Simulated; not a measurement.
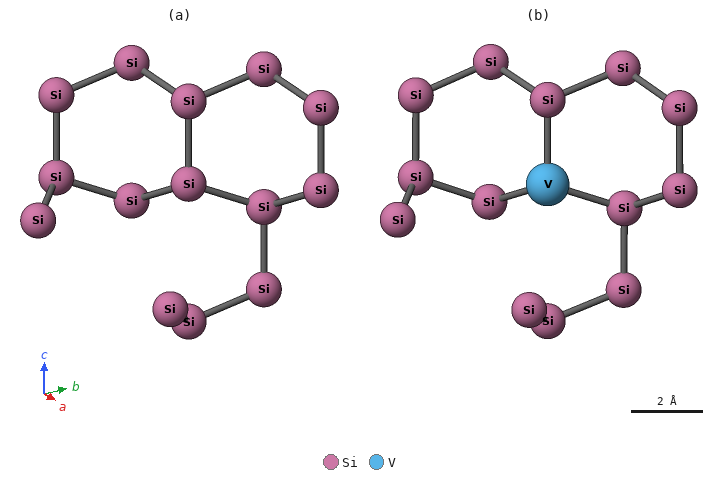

Left: perfect Si. Right: the same region with one point defect, after relaxing the atoms in a supercell of 36 sites. A ball-and-stick model of the atoms within 4.6 Å of one point, in a slice 3.4 Å thick across the line of sight, seen slightly off an axis.

The calculation used DFT PBE, scalar-relativistic, plane waves, PAW. Set-up: plane-wave cutoff 420 eV; k-point mesh 2 × 2 × 2; occupations gaussian; smearing width 0.02 eV; mesh shifted by (0.5, 0.5, 0.5); collinear spin. The cell is small and the k-mesh coarse, so the numbers are rough. A uniform background neutralises the charged cell. The axes drawn are those of the host's conventional cell.

**Which defect is it?**

A silicon atom is replaced by vanadium.

The charge state of the cell is −1.

**What does the relaxation do around it?**

In the host the Si atom has 4 Si at 2.36 to 2.38 Å; the V atom ends with 4 Si at 2.42 to 2.45 Å. Of the host's atoms, a silicon atom moves furthest from its site, by 0.06 Å. The cell's net moment is 2.00 μB.

Wall-clock times with 36 atoms in the input, where recorded: PBE single point, 6.1 s on 4 threads of AMD EPYC 7R43 (Zen 3); PBE relaxation, 1.9 min on 4 threads of Arm Neoverse V2. This isn't a like-for-like benchmark. The machines were shared, so the times are rough. The program was a development build.
